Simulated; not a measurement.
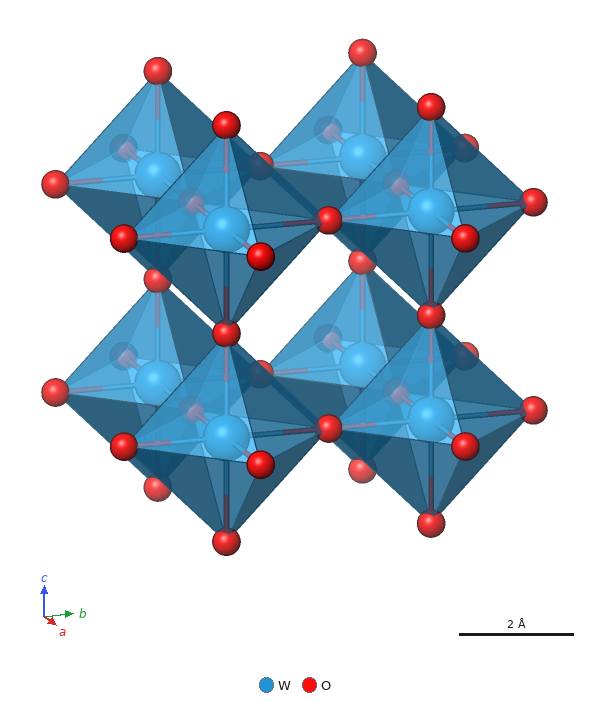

**Figure 1.** The input geometry (polyhedral view of the cell of the calculation, seen slightly off an axis; polyhedra are completed across the faces of the cell).

# Run report: WO$_{3}$, band-structure calculation (part 1 of 2)

WO$_{3}$ (Pm-3m, 4 atoms in the cell), computed with DFT, HSE06, plane waves, PAW, no spin polarisation (unnamed code).

The structure derives from a Materials Project entry. The geometry comes from this level: r2SCAN.

The input
```yaml
crystal:
  lattice:
    - [3.7964302443, 0.0, 0.0]
    - [0.0, 3.7964302443, 0.0]
    - [0.0, 0.0, 3.7964302443]
  atoms:
    - { symbol: W, position: [0.0, 0.0, 0.0] }
    - { symbol: O, position: [0.0, 0.0, 0.5] }
    - { symbol: O, position: [0.0, 0.5, 0.0] }
    - { symbol: O, position: [0.5, 0.0, 0.0] }
kpoints:
  mp_grid: { grid: [4, 4, 4] }
  band_path:
    path: [[0.0, 0.0, 0.0], [0.0, 0.5, 0.0], [0.5, 0.5, 0.0], [0.5, 0.5, 0.5]]
    npoints: 1
hamiltonian:
  xc: hse06
scf:
  occupations: { method: fixed }
  n_extra_bands: 5
output:
  forces: true
  stress: true
  eigenvalues: true
  write_density: true
  write_potential: true
  elf: true
  volumetric_format: npy
```

Hardware: 2 threads of Arm Neoverse V1, 24 GiB of memory available, shared host.

Launch command:
```bash
dft run input.yaml --threads 2 --pin off --max-ram 2211MiB --backend cpu --events-out ev --progress --plain --runs-dir out
```

Log
```
Warning: output.stress: scf.convergence.dr2_threshold = 1e-7 eV (the SCF's general default) is looser than the 4e-10 eV advised for a printed stress (1e-10 eV for each atom of the cell: 4). What an SCF threshold leaves in a stress goes as its square root, and in the free energy as the threshold itself, and one threshold admits the most on a small cell: of the crystals measured, under no hybrid functional and no lock of the moments, on runs that ended without the residual-converged pass, on stresses that held no estimate of that error, the worst erred by over 100 MPa in a component at 1e-7 eV an atom and by under 5 at 1e-10. Set scf.convergence.dr2_threshold to 4e-10 eV or tighter. The threshold is an SCF's pass mark: one that does not reach it within its budget of iterations ends unconverged, or closes short of it on a stop that the run arms, and scf.convergence.dr2_threshold's page says what that costs each kind of run
Warning: output.stress: scf.exx.energy_threshold = 1e-6 eV is looser than the 4e-8 eV advised for a stress under a hybrid functional (1e-8 eV for each atom of the cell: 4). Every SCF of the exchange loop can meet its threshold on dr2 while the loop round them stops early: no threshold on dr2 bounds what that leaves in the stress. Set scf.exx.energy_threshold to 4e-8 eV or tighter. The threshold is the loop's pass mark: a loop that does not reach it within its budget of cycles ends unconverged, and scf.exx.energy_threshold's page has the law
scf.n_extra_bands = 5 over 16 filled bands (N_el = 32.0): the run solves 21 bands
Engine: dft, aarch64-unknown-linux-gnu
Pseudopotentials: kind: paw
Pseudopotential: W, paw, valence charge 14, recommended cutoff 420 eV (normal), W.paw
Pseudopotential: O, paw, valence charge 6, recommended cutoff 420 eV (normal), O.paw
Functional definition: HSE06
  parameter a = 0.25
  parameter omega = 0.11/bohr
  exchange = pbe_x - a*pbe_x_sr(omega) + a*exact_x_sr(omega)
  correlation = pbe_c
davidson cushion auto → on  (no smearing: the cushion is to keep the highest requested band from converging to the state above it; pin scf.eigensolver.cushion to override)
Crystal: 4 atoms, lattice volume = 54.718 Å³
Basis set: ecut = 420 eV, 1045 PW (Γ), exchange–correlation on 54×54×54 points (8 copies of the dense FFT grid, shifted against one another)
Bands: 21, of which v1, the nominal top of the filled ones, is band 16 counted from 1 (15 counted from 0)
Symmetry: 48 space group operations
Space group: Pm-3m (ITA 221), of the structure as read, at distance tolerance 3.8e-5 Å
k-points: 10 of 64
Non-local potential: W, projectors of the file, l = 0: 3, l = 1: 2, l = 2: 2, l = 3: 1
Non-local potential: O, projectors of the file, l = 0: 2, l = 1: 2, l = 2: 1
PAW form: soft (Blöchl's): semilocal exchange-correlation on the pseudo side does not see the compensation charge
PAW frozen core: W, regenerated for the run's functional, and the local potential with it (the file was generated under x = pbe(κ = 0.804, μ = 0.2195149727645171), c = pbe(β = 0.06672455060314922))
PAW frozen core: O, regenerated for the run's functional, and the local potential with it (the file was generated under x = pbe(κ = 0.804, μ = 0.2195149727645171), c = pbe(β = 0.06672455060314922))
PAW one-centre angular grid: W, 590 points (default); XC on 64 Gauss nodes
PAW one-centre angular grid: O, 110 points (default); XC on 96 Gauss nodes
Initial density: superposition of atomic densities (neutral atoms: chi_scale 0, normalization atom), corrected by the library's trained network
Initial wavefunctions: pseudopotential atomic-orbital guess
Functional: x = pbe(κ = 0.804, μ = 0.2195149727645171), c = pbe(β = 0.06672455060314922), warm-up for x = pbe(κ = 0.804, μ = 0.2195149727645171) + 0.25 (exact − pbe) at short range (hse, ω = 0.20786987370883472 Å⁻¹), c = pbe(β = 0.06672455060314922); HSE06 as pw.x's `hse` composes it (authors' and Libxc's form: `xc: wpbeh`)
SCF iter   1: F=—  HF=-12088.199906 eV  |F-HF|=—  |Δ(HF+E_count)|=         —  Δρ=7.88e-3  dr2=4.17e-2  ethr=1.77e-3  ⟨swp⟩=7.1  Hψ=942  notcnv=0
preconditioner: auto → none  [insulator: Δε(μ)=0.787 eV  Ē_g=12.430 eV  n_scr=18 (ndim 8)  ℏωp=24.6 eV  f_vac=0.201]
SCF iter   2: F=—  HF=-12088.201050 eV  |F-HF|=—  |Δ(HF+E_count)|=   1.14e-3  Δρ=8.89e-3  dr2=4.56e-2  ethr=1.30e-4  ⟨swp⟩=3.6  Hψ=625  notcnv=0
iter 3 solved again at ethr=4.30e-7 eV; its pass at ethr=1.30e-4 eV (dr2=1.38e-4 eV) is discarded
SCF iter   3: F=—  HF=-12088.191301 eV  |F-HF|=—  |Δ(HF+E_count)|=   9.75e-3  Δρ=1.11e-3  dr2=1.77e-4  ethr=4.30e-7  ⟨swp⟩=4.0  Hψ=1183  notcnv=0  defer=1
SCF iter   4: F=-12088.191333 eV  HF=-12088.191317 eV  |F-HF|=1.53e-5  |Δ(HF+E_count)|=   1.68e-5  Δρ=3.94e-4  dr2=1.47e-5  ethr=4.30e-7  ⟨swp⟩=3.6  Hψ=503  notcnv=0
SCF 1 stopped early in 4 iterations: F = -12088.191333 eV  dr2 = 1.47e-5
  greatest PAW one-centre occupation: 0.999 electrons in one spin orbital (limit 2), on the W atom at site 0 (counted from 0), in its partial waves of l = 0
Initial density: handed on by an earlier stage of this run
Initial wavefunctions: those handed on with the density
Functional: x = pbe(κ = 0.804, μ = 0.2195149727645171) + 0.25 (exact − pbe) at short range (hse, ω = 0.20786987370883472 Å⁻¹), c = pbe(β = 0.06672455060314922); HSE06 as pw.x's `hse` composes it (authors' and Libxc's form: `xc: wpbeh`)
Exchange kernel: α = 0.2500, screened, ω = 0.2079 Å⁻¹, Wigner–Seitz truncation, v(0) = 1029.2894 eV·Å³, q-mesh 4×4×4, nearest image of the exchange supercell L = 15.19 Å, pair-density grid 20×20×20, without the augmentation charges, whose exchange is taken in its separable form by FFT convolution over the k-point mesh (sized by the pseudopotential files, 25×25×25 at the most), smooth part of the exact exchange by density-matrix convolution
Frozen-core exchange: fock
SCF iter   1: F=—  HF=-12088.082414 eV  |F-HF|=—  |Δ(HF+E_count)|=         —  Δρ=1.85e-2  dr2=3.06e-1  ethr=4.61e-7  ⟨swp⟩=6.9  Hψ=1091  notcnv=0
preconditioner: auto → none  [insulator: Δε(μ)=2.126 eV  Ē_g=14.610 eV  n_scr=18 (ndim 8)  ℏωp=24.6 eV  f_vac=0.201]
SCF iter   2: F=—  HF=-12088.032115 eV  |F-HF|=—  |Δ(HF+E_count)|=   5.03e-2  Δρ=1.72e-2  dr2=1.63e-1  ethr=4.61e-7  ⟨swp⟩=5.3  Hψ=1050  notcnv=0
SCF iter   3: F=—  HF=-12087.997437 eV  |F-HF|=—  |Δ(HF+E_count)|=   3.47e-2  Δρ=3.19e-3  dr2=5.97e-3  ethr=4.61e-7  ⟨swp⟩=5.0  Hψ=946  notcnv=0
SCF iter   4: F=—  HF=-12088.012521 eV  |F-HF|=—  |Δ(HF+E_count)|=   1.51e-2  Δρ=2.42e-3  dr2=3.84e-3  ethr=4.61e-7  ⟨swp⟩=4.0  Hψ=811  notcnv=0
SCF iter   5: F=—  HF=-12088.011531 eV  |F-HF|=—  |Δ(HF+E_count)|=   9.90e-4  Δρ=5.40e-4  dr2=7.14e-5  ethr=4.61e-7  ⟨swp⟩=4.0  Hψ=699  notcnv=0
SCF iter   6: F=-12088.011657 eV  HF=-12088.011650 eV  |F-HF|=7.06e-6  |Δ(HF+E_count)|=   1.19e-4  Δρ=1.73e-4  dr2=1.19e-5  ethr=1.72e-7  ⟨swp⟩=3.1  Hψ=544  notcnv=0
SCF 2 stopped early in 6 iterations: F = -12088.011657 eV  dr2 = 1.19e-5
hybrid outer 1: dexx = +1.727e-2 eV, tail = 4.88e-5 eV
Exchange kernel: α = 0.2500, screened, ω = 0.2079 Å⁻¹, Wigner–Seitz truncation, v(0) = 1029.2894 eV·Å³, q-mesh 4×4×4, nearest image of the exchange supercell L = 15.19 Å, pair-density grid 20×20×20, without the augmentation charges, whose exchange is taken in its separable form by FFT convolution over the k-point mesh (sized by the pseudopotential files, 25×25×25 at the most), smooth part of the exact exchange by density-matrix convolution
Frozen-core exchange: fock
SCF iter   1: F=—  HF=-12088.011352 eV  |F-HF|=—  |Δ(HF+E_count)|=         —  Δρ=4.01e-5  dr2=6.78e-7  ethr=7.62e-7  ⟨swp⟩=2.5  Hψ=475  notcnv=0
preconditioner: auto → none  [insulator: Δε(μ)=1.679 eV  Ē_g=14.359 eV  n_scr=18 (ndim 8)  ℏωp=24.6 eV  f_vac=0.202]
SCF iter   2: F=—  HF=-12088.011353 eV  |F-HF|=—  |Δ(HF+E_count)|=   1.19e-6  Δρ=2.41e-5  dr2=2.64e-7  ethr=1.63e-9  ⟨swp⟩=4.1  Hψ=716  notcnv=0
SCF iter   3: F=—  HF=-12088.011353 eV  |F-HF|=—  |Δ(HF+E_count)|=   5.19e-8  Δρ=8.50e-6  dr2=2.42e-8  ethr=7.05e-10  ⟨swp⟩=3.0  Hψ=494  notcnv=0
SCF iter   4: F=—  HF=-12088.011353 eV  |F-HF|=—  |Δ(HF+E_count)|=   7.89e-8  Δρ=6.12e-6  dr2=2.58e-8  ethr=2.40e-11  ⟨swp⟩=3.5  Hψ=672  notcnv=0  defer=2
SCF iter   5: F=-12088.011353 eV  HF=-12088.011353 eV  |F-HF|=3.64e-12  |Δ(HF+E_count)|=   6.30e-9  Δρ=1.85e-7  dr2=2.83e-10  ethr=2.40e-11  ⟨swp⟩=3.1  Hψ=587  notcnv=0
SCF 3 converged in 5 iterations: F = -12088.011353 eV  dr2 = 2.83e-10
  Residual-converged pass: ⟨swp⟩=2.8  Hψ=438  notcnv=0  max |occ|·‖R‖ = 2.4e-6 eV (tolerance 2.4e-6 eV)  dr2=2.82e-10  dr2_onsite=4.56e-12  max |Δocc| = 0.0e0
```

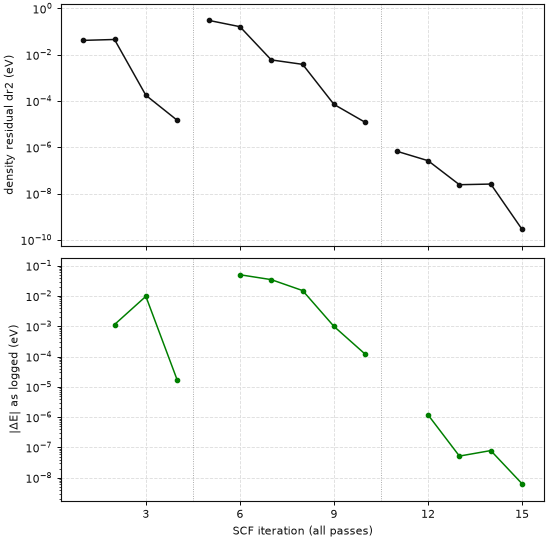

**Figure 2.** Convergence of the self-consistent field: density residual dr2 and size of the energy change against the SCF iteration. The run starts with a semilocal functional; after that each stretch between dotted lines is one SCF of the hybrid functional between two exact rebuilds of the exchange operator by the outer loop. Early passes are stopped at a loose threshold. The passes take 4, 6 and 5 iterations.

```
hybrid outer 2: dexx = +1.102e-6 eV, tail = 1.07e-8 eV, Δε = 3.29e-3 eV (about 6.08e-5 eV left of the loop's levels)
NSCF: frozen V_eff on 4 k-points
hybrid SCF converged: 2 outer / 11 inner (+4 warm-up), last move |dexx| = 1.10e-6 eV, tail = 1.07e-8 eV
Stability not checked: this state was not tested for a lower state beside it, because the functional holds exact exchange (a hybrid, or Hartree-Fock), whose exchange loop this test does not read (fock_operator; see scf.lower_state_search)
Free energy (F): -12088.011353 eV
Frozen-core exchange: fock
Harris-Foulkes:  -12088.011353 eV  (|F-HF|=3.64e-12)
Internal energy: -12088.011353 eV  (E = F + TS)
E sigma→0 (E₀):  -12088.011353 eV
Fermi energy:    5.128577 eV
--- Per-component energies (eV) ---
  E_band       = -416.780789
  E_kinetic    = 971.379679
  E_local      = -2702.129615  (includes V_loc(G=0)·N_el)
  E_nonlocal   = 137.301787
  E_hartree    = 994.378251
  E_xc         = -387.126477
  E_vxc        = -410.383007  (∫ρ·V_xc dr)
  E_exx        = -97.962989  (= α·E_x^exact, valence–valence)
  E_paw        = -9034.759726  (= ΣΔE_a)
  E_vpaw       = -205.787132  (= ΣTr[D̂ρ^β])
  E_aug_tail   = 0.007417  (compensation charges beyond the density's cutoff)
  E_ewald      = -1966.096862
  E_core_change = -3.002818  (= ΣΔE_core)
  E_smearing   = -0.000000  (= −TS)
  E_closure    = -0.000001  (closes the sum)
  Σ components = -12088.011353   (vs F -12088.011353, Δ=0.00e0)
--- Forces (eV/Å), atoms counted from 1 ---
  atom   1  W     -0.00000000     0.00000000    -0.00000000
  atom   2  O      0.00000000     0.00000000     0.00000000
  atom   3  O      0.00000000     0.00000000     0.00000000
  atom   4  O      0.00000000    -0.00000000    -0.00000000
  max |Σ_I F_I| component: 1.42e-29 eV/Å
--- Stress (GPa, compression-positive) ---
       -2.873371      -0.000000       0.000000
       -0.000000      -2.873371       0.000000
        0.000000       0.000000      -2.873371
  P = ⅓ Tr σ = -2.8734 GPa (-28.734 kbar)
--- Band table (eV; the first three rows and the last of 10) ---
```

Time and hardware: the HSE06 single point behind this (4 atoms in its input) took 22 s (wall time) on 2 threads of Arm Neoverse V1. The machine was shared, and the unnamed code was a development build.
